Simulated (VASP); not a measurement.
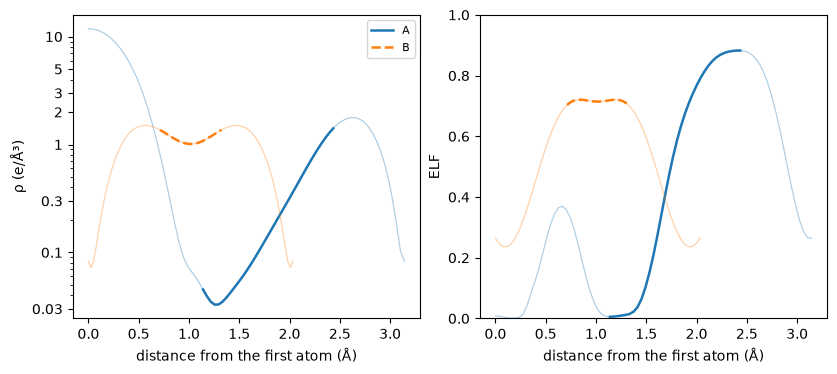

Figure 1: NaCl7. Valence electron density and ELF along straight lines between neighbouring atoms. Thin, pale parts lie inside the atomic spheres.

Space group Pm-3; a structure from a database of computed crystals, not necessarily the ambient phase.

Level of theory: Kohn-Sham DFT of a periodic cell, PBE, VASP PAW PBE potentials, recommended, release 54 (VASP).

Core electrons are frozen (PAW), and the valence fields are smoothed inside the atomic spheres.

Which curve belongs to which contact (Cl–Cl and Na–Cl)? The first atom named is at distance zero.

Curve A: Na–Cl (3.14 Å): ρ at the midpoint is about 0.07 e/Å³, with its minimum of 0.03 e/Å³ about 1.3 Å from Na; the ELF is about 0.20 at the midpoint: a largely ionic contact. Curve B: Cl–Cl (2.03 Å): ρ at the midpoint is about 1 e/Å³; the ELF peaks at about 0.70 between the atoms.

Run time: the PBE single point behind this (8 atoms in its input) needed 2.7 min of wall time on one MPI rank of Intel Xeon Platinum 8259CL (Skylake/Cascade Lake). Command: `mpirun -np 1 vasp_std > vasp.out`. The host was shared with other jobs, which can slow a run.
